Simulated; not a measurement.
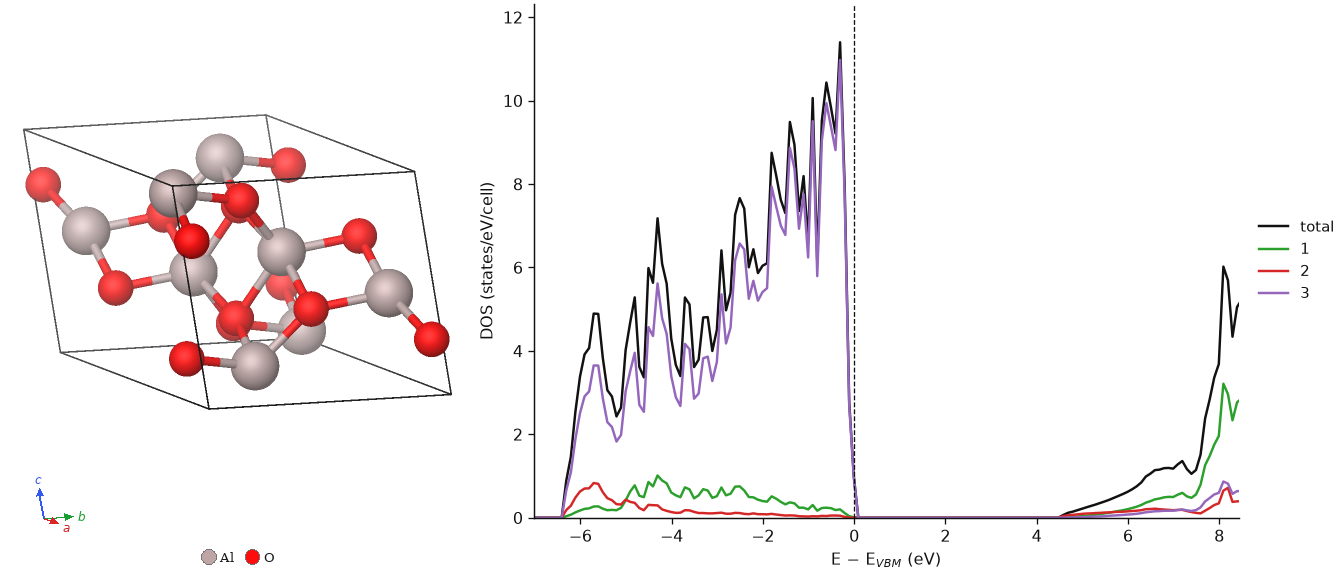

Density of states, beside the structure. Energies are counted from the top of the valence band. The partial curves are projected on Löwdin-orthogonalised atomic shells.

System: Al₂O₃, space group C2/c (No. 15), 10 atoms in the primitive cell; a = 5.28 Å, b = 5.28 Å, c = 5.15 Å, α = 110.92°, β = 110.92°, γ = 65.83°.

Level of theory: LDA, built-in PAW, no spin polarisation, no spin-orbit coupling, 6×6×6 k mesh in the self-consistent step, 420 eV cutoff, Fermi-Dirac smearing of 0.05 eV.

Q: The numbered curves are projections. Which is which? The candidates: Al p, Al s, O p.

A: 1 is Al p; 2 is Al s; 3 is O p.

Q: Metal or insulator, going by the density of states?

A: There is a gap; over the k points computed it is 4.42 eV.

The density of states comes from the program's own step for it, whose mesh and broadening can differ from those of the self-consistent step. The PAW data sets were made with another functional. LDA, GGA and most meta-GGA functionals understate gaps. The cell is at −7 GPa in this functional. The usual form of Al2O3 is corundum.

The run behind this (10 atoms in its input) took 17 s of wall time on 4 threads of Arm Neoverse V2, with a peak memory of 0.75 GiB. Command: `dft run input.yaml --threads 4 --pin off --max-ram 11264MiB --backend cpu --events-out ev --progress --plain --runs-dir out`. The host was shared with other jobs. The program was a development build.
